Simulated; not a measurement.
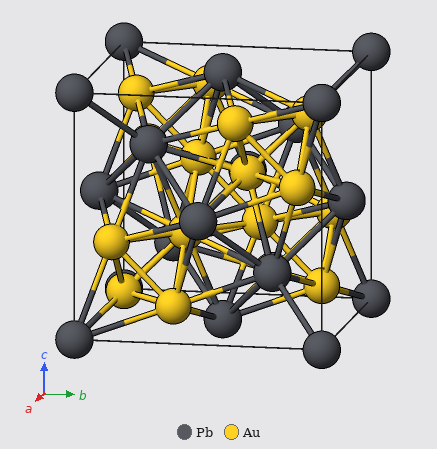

Drawn in the ball-and-stick manner and seen from a general direction. The conventional unit cell is drawn as a box.

Describe the arrangement of the atoms.

- The stoichiometry is PbAu2.
- Space group Fd-3m (No. 227), lattice face-centred cubic.
- Type of structure: cubic Laves phase (C15, MgCu₂ type).
- Cell content 8 Pb, 16 Au; Z = 8.
- Each Pb is bonded to twelve Au and four Pb. About every Au there are six Pb and six Au.
- The bonds build a three-dimensional framework.

The cell started as a structure as deposited in the Crystallography Open Database. What is shown is the relaxed result from DFT LDA, scalar-relativistic, plane waves, PAW.

The LDA cell relaxation behind this (6 atoms in its input) took 11 s of wall time on 2 threads of AMD EPYC 9R45 (Zen 5), with a peak memory of 0.59 GiB. The host was shared, and the program was a development build.
